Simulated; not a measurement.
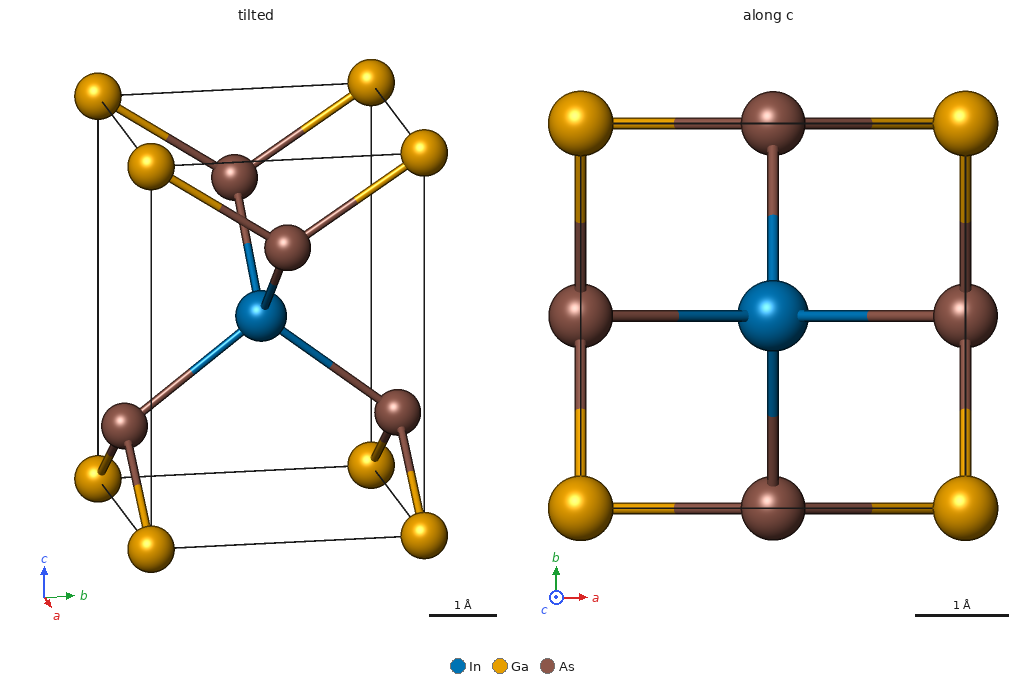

Drawn in the ball-and-stick manner and seen slightly off an axis and along the c axis. One conventional unit cell is framed, with atoms on its boundary repeated.

InGaAs2, space group P-4m2 (No. 115), a = 4.156 Å, b = 4.156 Å, c = 5.914 Å, α = 90.00°, β = 90.00°, γ = 90.00°. The structure comes from a structure listed in the Materials Project. Earlier steps of the study may have refined or changed the cell and positions. It was the input of a calculation with the program.

This one geometry was computed with an electronic-structure code (DFT, plane waves, PAW) at four levels of theory: PBE with spin-orbit coupling, r2SCAN, HSE06 and PBE0. It was relaxed beforehand with r2SCAN.

**Which level gives the highest pressure at this volume, and what does that say about its equilibrium volume?**

Highest: PBE with spin-orbit coupling (2.4 GPa), which points to the largest equilibrium volume. Lowest, with the smallest volume: r2SCAN (0.0 GPa), HSE06 (0.2 GPa) and PBE0 (0.0 GPa). Levels within 0.5 GPa of each other can't be told apart.

**How does the band gap change with the level of theory?**

PBE with spin-orbit coupling: a gap of 0.09 eV, direct; r2SCAN: a gap of 0.30 eV, direct; HSE06: a gap of 0.66 eV, direct; PBE0: a gap of 1.25 eV, direct.

**Collect the results in a table.**

| level | cutoff (eV) | k-mesh of the run's cell | gap (eV) | pressure (GPa) |
| --- | --- | --- | --- | --- |
| PBE with spin-orbit coupling | 420 | 6×6×4 | 0.09 | 2.4 |
| r2SCAN | 500 | 6×6×4 | 0.30 | 0.0 |
| HSE06 | 420 | 4×4×4 | 0.66 | 0.2 |
| PBE0 | 420 | 4×4×4 | 1.25 | 0.0 |

Gaps are taken on the k-mesh, the band path or extra points of each run.

Time and hardware: 4 timed runs behind this (inputs of 4 atoms) took 15 s to 2.4 min of wall time each, on 2 threads of Arm Neoverse V1. Of these: r2SCAN single point, 15 s; HSE06 single point, 2.2 min; PBE0 single point, 2.4 min. Launch command: `dft run input.yaml --threads 2 --pin off --max-ram 2211MiB --backend cpu --events-out ev --progress --plain --runs-dir out`. This isn't a like-for-like benchmark. The hosts were shared with other jobs. The program was a development build.
